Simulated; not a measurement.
# Al16P16H (cell charge +1, with a compensating background) (cell with a defect): what the fields show

Input

```
crystal:
  lattice:
    - [-5.5073398843, 5.5073398843, -5.5073398843]
    - [5.5073398843, -5.5073398843, -5.5073398843]
    - [-5.5073398843, -5.5073398843, 5.5073398843]
  atoms:
    - { symbol: Al, position: [0.4982680565, 0.2487154937, 0.2487154937] }
    - { symbol: Al, position: [0.2487154937, 0.2487154937, 0.4982680565] }
    - { symbol: Al, position: [-0.0004474372, 0.2512845063, 0.75] }
    - { symbol: Al, position: [0.75, -0.0004474372, 0.2512845063] }
    - { symbol: Al, position: [0.75, 0.2512845063, -0.0004474372] }
    - { symbol: Al, position: [0.5004474372, 0.0017319435, 0.5004474372] }
    - { symbol: Al, position: [0.2512845063, -0.0004474372, 0.75] }
    - { symbol: Al, position: [-0.0004474372, 0.75, 0.2512845063] }
    - { symbol: Al, position: [0.9949307488, 0.9949307488, 0.9949307488] }
    - { symbol: Al, position: [0.75, 0.75, 0.5050692512] }
    - { symbol: Al, position: [0.5050692512, 0.75, 0.75] }
    - { symbol: Al, position: [0.2487154937, 0.4982680565, 0.2487154937] }
    - { symbol: Al, position: [0.2512845063, 0.75, -0.0004474372] }
    - { symbol: Al, position: [0.0017319435, 0.5004474372, 0.5004474372] }
    - { symbol: Al, position: [0.75, 0.5050692512, 0.75] }
    - { symbol: Al, position: [0.5004474372, 0.5004474372, 0.0017319435] }
    - { symbol: P, position: [0.5, 0.0, 0.25] }
    - { symbol: P, position: [0.25, 0.0, 0.5] }
    - { symbol: P, position: [0.0022788534, 0.0022788534, 0.75] }
    - { symbol: P, position: [0.75, 0.75, 0.2525594151] }
    - { symbol: P, position: [0.75, 0.0022788534, 0.0022788534] }
    - { symbol: P, position: [0.4977211466, 0.75, 0.4977211466] }
    - { symbol: P, position: [0.2525594151, 0.75, 0.75] }
    - { symbol: P, position: [0.0, 0.5, 0.25] }
    - { symbol: P, position: [0.0022788534, 0.75, 0.0022788534] }
    - { symbol: P, position: [0.75, 0.4977211466, 0.4977211466] }
    - { symbol: P, position: [0.4977211466, 0.4977211466, 0.75] }
    - { symbol: P, position: [0.2474405849, 0.2474405849, 0.2474405849] }
    - { symbol: P, position: [0.25, 0.5, 0.0] }
    - { symbol: P, position: [0.0, 0.25, 0.5] }
    - { symbol: P, position: [0.75, 0.2525594151, 0.75] }
    - { symbol: P, position: [0.5, 0.25, 0.0] }
    - { symbol: H, position: [0.75, 0.75, 0.75] }
  host:
    lattice:
      - [0.0, 2.7536699422, 2.7536699422]
      - [2.7536699422, 0.0, 2.7536699422]
      - [2.7536699422, 2.7536699422, 0.0]
    atoms:
      - { symbol: Al, position: [0.0, 0.0, 0.0] }
      - { symbol: P, position: [0.75, 0.75, 0.75] }
total_charge: 1
basis:
  ecutwfc: 420
  xc_grid: 2
kpoints:
  mp_grid: { grid: [2, 2, 2], shift: [0.5, 0.5, 0.5] }
hamiltonian:
  xc: pbe
scf:
  occupations: { method: gaussian, width: 0.01 }
output:
  forces: true
  stress: false
  eigenvalues: true
  charged_corrections:
    defect_position: [0.75, 0.75, 0.75]
    epsilon: [[10.3826, 0.0, 0.0], [0.0, 10.3826, 0.0], [0.0, 0.0, 10.3826]]
  write_density: true
  write_potential: true
  elf: true
  volumetric_format: npy
relax:
  adjacent_minimum: "off"
  f_tol: 0.025
  max_steps: 45
```

Launched as:

```sh
dft run input.yaml --threads 4 --pin off --max-ram 6144MiB --backend cpu --events-out ev --progress --plain --runs-dir out
```

The fields are those of the relaxed geometry.

These are results of DFT PBE, scalar-relativistic, plane waves, PAW, not measurements.

The density is the valence pseudo-density of a PAW calculation; it isn't the true density close to the nuclei.

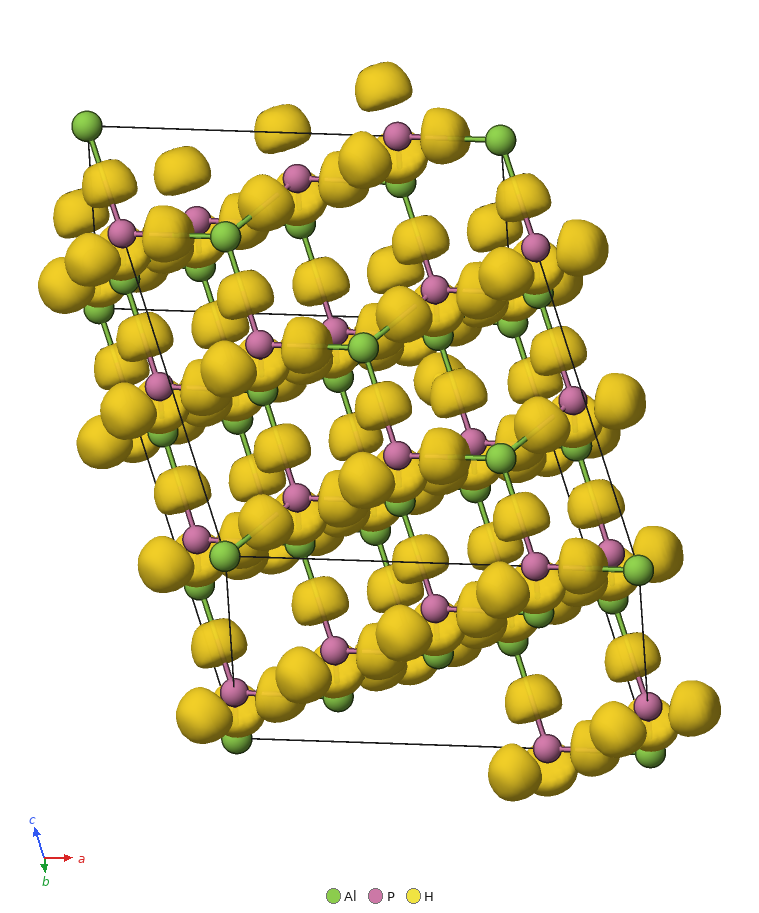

Figure 1. Isosurface of the ELF at 0.85 (yellow), seen at an oblique angle. Core shells and regions of very low density are left out. Sticks mark near contacts.

Q: What do the ELF domains correspond to?

A: The surface consists of 64 regions between bonded Al–P atoms (shared pairs) and one region around a hydrogen nucleus, counted in one cell of 33 atoms. Regions shared between cells count once. Profiles from the grid: Al–H (2.37 Å): the ELF climbs to about 1 towards the hydrogen. Al–P (2.38 Å): the ELF peaks at about 0.95 between the atoms, as expected for a covalent bond.

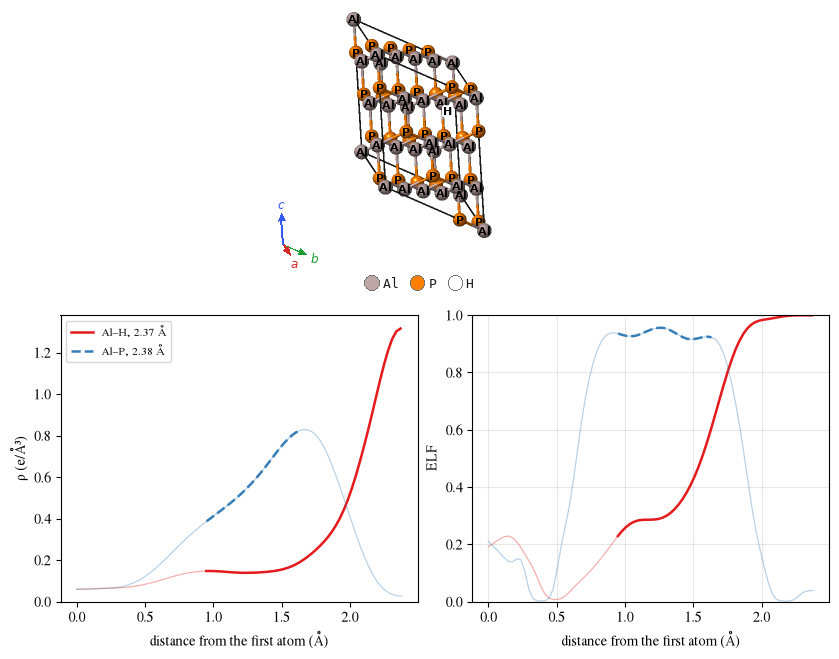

Figure 2. Valence electron density and ELF along straight lines between neighbouring atoms. Thin, pale parts lie inside the atomic spheres. The structure is drawn too.

Q: What can be read from the curves?

A: Al–H (2.37 Å): ρ is about 0.14 e/Å³ halfway; the ELF climbs to about 1 towards the hydrogen.
Al–P (2.38 Å): the density is about 0.51 e/Å³ at the midpoint; the ELF peaks at about 0.95 between the atoms, as expected for a shared electron pair.

Run time: a run of the PBE relaxation behind this (33 atoms in its input) took 24 s of wall time on 4 threads of Arm Neoverse V1, with a peak memory of 0.98 GiB. The machine was shared, and the program was a development build.
